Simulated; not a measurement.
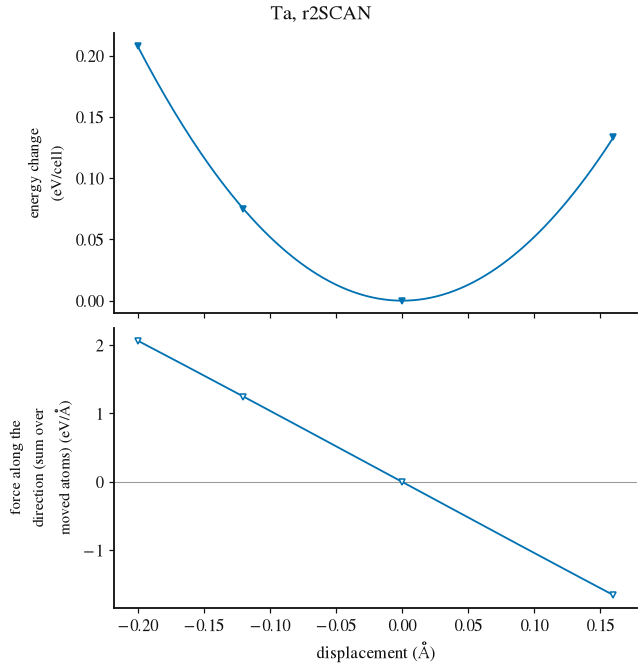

The picture above shows the energy change and force along the direction (sum over moved atoms) against displacement for Ta, space group Im-3m (No. 229).

The given structure:
```yaml
crystal:
  lattice:
    - [-3.30457, -3.30457, 3.30457]
    - [-3.30457, 3.30457, -3.30457]
    - [3.30457, -3.30457, -3.30457]
  atoms:
    - { symbol: Ta, position: [0.50000, 0.50000, 0.50000] }
    - { symbol: Ta, position: [0.00000, 0.50000, 0.50000] }
    - { symbol: Ta, position: [0.50000, 0.00000, 0.50000] }
    - { symbol: Ta, position: [0.00000, 0.00000, 0.50000] }
    - { symbol: Ta, position: [0.50000, 0.50000, 0.00000] }
    - { symbol: Ta, position: [0.00000, 0.50000, 0.00000] }
    - { symbol: Ta, position: [0.50000, 0.00000, 0.00000] }
    - { symbol: Ta, position: [0.00000, 0.00000, 0.00000] }
```

Method: one atom of a crystal moved along a line, all else fixed, by plane-wave density functional theory with PAW datasets, free energies less that of the undisturbed cell; scalar-relativistic. Level: r2SCAN, no spin polarisation.

| setting | value |
| --- | --- |
| wave cutoff | 500 eV |
| k mesh | 14×14×14 |
| occupations | Gaussian |
| smearing width | 0.15 eV |
| k shift | (0, 0, 0) (mesh steps) |
| start | relaxed |
| moved atom | 1 |
| direction | (1, 0, 0) (Cartesian unit vector) |

Is the given structure stable along this path?

Answer. Yes: the energy rises on both sides of the starting structure, which is therefore a minimum along this path.

What does the force along the direction (sum over moved atoms) do across the range?

Answer. It falls from 2.07 eV/Å at displacement −0.20 Å to −1.66 eV/Å at 0.16 Å, and changes sign near 0.00 Å.

Run times: 4 of the runs behind this (r2SCAN single point; inputs of 8 atoms) took 57 s to 3.4 min of wall time each, on one thread of Intel Xeon Platinum 8488C (Sapphire Rapids). Launch command: `dft run input.yaml --threads 1 --pin off --max-ram 2560MiB --backend cpu --events-out ev --progress --plain --runs-dir out`. The hosts were shared, so the times are rough. The program was a development build.
